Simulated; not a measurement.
AlIn3N4 (space group Pm, No. 6). Coordinates: coordinates from a relaxation with DFT PBE, scalar-relativistic, plane waves, PAW.

```xyz
8
Lattice="5.6087 0.0000 0.0000 0.0000 3.4488 0.0000 -0.0230 0.0000 6.0184" Properties=species:S:1:pos:R:3 pbc="T T T"
In    5.6005    1.7244    0.9439
In    5.5861    0.0000    4.0622
Al    2.7832    1.7244    5.0266
In    2.7824    0.0000    2.0163
N     2.1696    1.7244    0.8212
N     2.1970    0.0000    4.1843
N     4.6867    1.7244    4.9970
N     4.9505    0.0000    2.0220
```

Describe how the polyhedra about Al and In are linked (bonds: Al–N below 2.3 Å and In–N below 2.5 Å).

Al: AlN4 tetrahedron, sharing corners with twelve neighbours; In: InN4 tetrahedron, sharing corners with twelve neighbours.

They form a three-dimensional framework of corner-sharing tetrahedra.

Centre to centre across a shared corner: 3.37 to 3.56 Å.

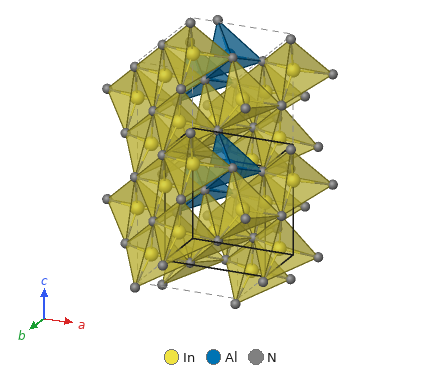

Polyhedra are drawn about Al and In (bonds: Al–N below 2.3 Å and In–N below 2.5 Å); other atoms are plain spheres.

The PBE cell relaxation behind this (8 atoms in its input) took 4.2 min on one thread of Intel Xeon 6975P-C (Granite Rapids), with a peak memory of 0.81 GiB. The host was shared, so the time is rough. The program was a development build.
